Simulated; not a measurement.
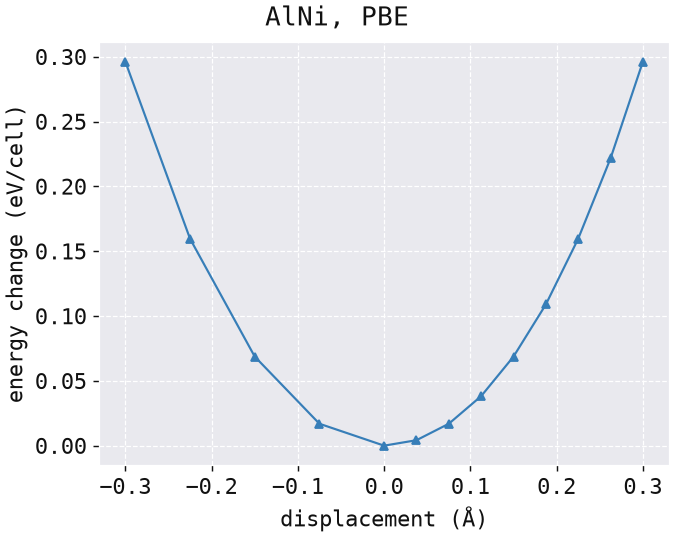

Caption: Energy change against displacement for AlNi, space group Pm-3m (No. 221).

The points at displacement −0.225, −0.075, 0.15 and 0.3 follow from computed ones by symmetry.

The energy rises on both sides of the starting structure, which is therefore the lowest of these points. The energy change is 0.2962 eV/cell at displacement −0.3000 Å and 0.2962 eV/cell at 0.3000 Å; the lowest computed point is at displacement 0.0000 Å (0.0000 eV/cell), in a single well. The harmonic force constant k (E = k x²/2 near the start) is 5.96 eV/Å².

Computed with an electronic-structure code: all atoms of one element of a crystal moved along a line, all else fixed, by plane-wave density functional theory with PAW datasets, free energies less that of the undisturbed cell; scalar-relativistic. Level: PBE, no spin polarisation.

| setting | value |
| --- | --- |
| wave cutoff | 420 eV |
| k mesh | 16×16×16 |
| occupations | Gaussian |
| smearing width | 0.15 eV |
| k shift | (0, 0, 0) (mesh steps) |
| start | as given |
| moved element | Al |
| direction | (−0.5774, −0.5774, −0.5774) (Cartesian unit vector) |

The given structure:
```
CELL_PARAMETERS angstrom
2.88100 0.00000 0.00000
0.00000 2.88100 0.00000
0.00000 0.00000 2.88100
ATOMIC_POSITIONS crystal
Al 0.00000 0.00000 0.00000
Ni 0.50000 0.50000 0.50000
```

Limits of the calculation: no spin polarisation, a magnetic state may lie lower; reference crystal is not relaxed.

Timing: 9 of the runs behind this (PBE single point; inputs of 2 atoms) took 9.7 to 27 s of wall time each (median 21 s), on one thread of Intel Xeon at 2.5 GHz (Skylake/Cascade Lake). Launch command: `dft run input.yaml --threads 1 --pin off --max-ram 2560MiB --backend cpu --events-out ev --progress --plain --runs-dir out`. The hosts were shared, so the times are rough. The program was a development build.
